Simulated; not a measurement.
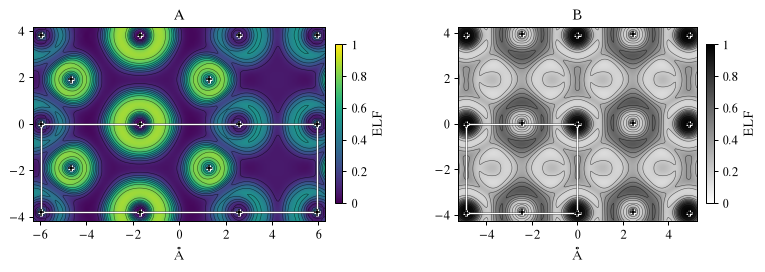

The electron localisation function of 2 systems, each on a plane through atoms (crosses mark nuclei in the plane).

Method: DFT PBEsol, scalar-relativistic, plane waves, PAW.

System 1: Co$_{3}$Si, the (100) plane of the conventional cell. Space group P6₃mc; a structure from a database of computed crystals, not necessarily the ambient phase; changed on purpose from its base cell (all Si atoms moved +0.037 Å, as atom 7 along Cartesian [0 0 1]); not relaxed (largest force 0.4 eV/Å); computed without spin polarisation.

```yaml
crystal:
  lattice:
    - [4.88913, 0.00000, 0.00000]
    - [-2.44457, 4.23411, 0.00000]
    - [0.00000, 0.00000, 3.90407]
  atoms:
    - { symbol: Co, position: [0.16642, 0.33284, 0.75000] }
    - { symbol: Co, position: [0.66716, 0.83358, 0.75000] }
    - { symbol: Co, position: [0.16642, 0.83358, 0.75000] }
    - { symbol: Co, position: [0.83358, 0.66716, 0.25000] }
    - { symbol: Co, position: [0.33284, 0.16642, 0.25000] }
    - { symbol: Co, position: [0.83358, 0.16642, 0.25000] }
    - { symbol: Si, position: [0.66667, 0.33333, 0.75961] }
    - { symbol: Si, position: [0.33333, 0.66667, 0.25961] }
```

System 2: Bi$_{2}$SO$_{2}$, the (100) plane of the conventional cell. Space group Pnnm; a structure from a database of computed crystals, not necessarily the ambient phase.

Which map belongs to which system?

Answer. Panel A is system 2, Bi$_{2}$SO$_{2}$: the plane holds Bi, S and O. Bi–O (2.30 Å): the ELF peaks at about 0.85 in the valence shell of O, 0.6 Å from its nucleus, and drops to about 0.20 between the two atoms: no shared electron pair shows on this line. Panel B is system 1, Co$_{3}$Si: the plane holds Co and Si. Co–Si (2.44 Å): the ELF peaks at about 0.60 in the valence shell of Si, 0.9 Å from its nucleus, and is about 0.40 at the midpoint.

Wall-clock times: PBEsol single point (8 atoms), 11 s on 2 threads of AMD EPYC 9R45 (Zen 5); PBEsol cell relaxation (10 atoms), 8.5 min on 2 threads of Arm Neoverse V1. Launch command: `dft run input.yaml --threads 2 --pin off --max-ram 5120MiB --backend cpu --events-out ev --progress --plain --runs-dir out`. Each time covers all that its run computed. The hosts were shared, and the program was a development build.
